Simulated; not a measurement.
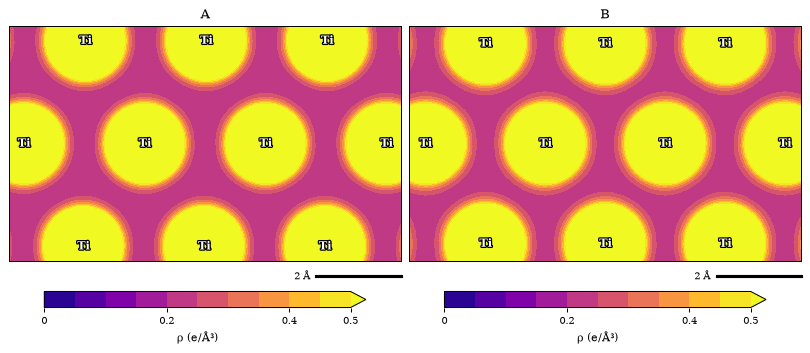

Ti. The valence charge density (pseudo) of two cells that differ in size and shape, on the (010) plane of each (indices in the axes of the calculation cell), at one length scale and on one colour scale; one has 15.2 and the other 16.0 Å³ an atom.

Computed with an electronic-structure code, DFT LDA, scalar-relativistic, plane waves, PAW.

Which panel shows the smaller cell, and what does the compression change?

Answer. Panel B is the smaller cell, by 5 % in volume. From the larger cell to the smaller, one Ti–Ti contact goes from 2.83 to 2.76 Å, and the density at its midpoint from 0.21 to 0.22 e/Å³; the pressure goes from 0.1 to 7 GPa.

PAW datasets: the set soft_1.

Run times: of two timed runs behind this (LDA single point), the shorter needed 3.5 s of wall time and the longer 7.2 s, on one thread of AMD EPYC 9R45 (Zen 5). The hosts were shared with other jobs. The program was a development build.
